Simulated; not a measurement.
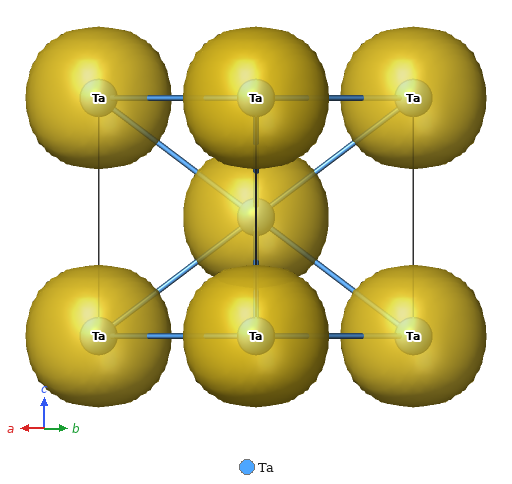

*Ta. Isosurface of the valence charge density (pseudo) at 0.6 e/Å³ (yellow), seen along [110]. Sticks mark near contacts.*

Space group Immm; changed on purpose from its base cell (normal strain along x -0.0550, normal strain along z -0.0750); computed pressure about 34 GPa in this cell; computed without spin polarisation; PAW files of the earlier set (soft_1).

Computed with DFT PBE, scalar-relativistic, plane waves, PAW.

In a PAW calculation such maps are meaningful between the atoms, not at the nuclei.

Input file:

```
crystal:
  lattice:
    - [-1.5682119726, 1.6594835689, 1.5350223012]
    - [1.5682119726, -1.6594835689, 1.5350223012]
    - [1.5682119726, 1.6594835689, -1.5350223012]
  atoms:
    - { symbol: Ta, position: [0.0, 0.0, 0.0] }
basis:
  ecutwfc: 420
kpoints:
  mp_grid: { grid: [18, 18, 18] }
hamiltonian:
  xc: pbe
  pseudopotentials: { kind: paw, paw: { folder: soft_1 } }
scf:
  occupations: { method: gaussian, width: 0.15 }
output:
  forces: true
  stress: true
  eigenvalues: true
  write_density: true
  write_potential: true
  elf: true
  volumetric_format: npy
```

Command:

```sh
dft run input.yaml --threads 1 --pin off --max-ram 2048MiB --backend cpu --events-out ev --progress --plain --runs-dir out
```

Below, planes, directions and counts refer to the conventional cell (a = 3.07 Å, b = 3.14 Å, c = 3.32 Å, α = 90.00°, β = 90.00°, γ = 90.00°).

Which contacts does the surface bridge?

At this value the density breaks into separate islands; it holds about 70 % of the electrons treated as valence (semicore included). It bridges none of the near contacts. It is pinched off along the shortest Ta–Ta (2.75 Å), Ta–Ta (3.07 Å) and Ta–Ta (3.14 Å) contacts. On the grid the lowest density along these lines, outside the cores, is 0.35 e/Å³ (Ta–Ta, 2.75 Å), 0.28 e/Å³ (Ta–Ta, 3.07 Å) and 0.26 e/Å³ (Ta–Ta, 3.14 Å).

Does the calculation give a band gap?

It has no gap at the Fermi level at this level of theory.

Run time: the PBE single point behind this took 4.9 s of wall time on one thread of AMD EPYC 9R45 (Zen 5), with a peak memory of 0.47 GiB. The host was shared with other jobs. The program was a development build.
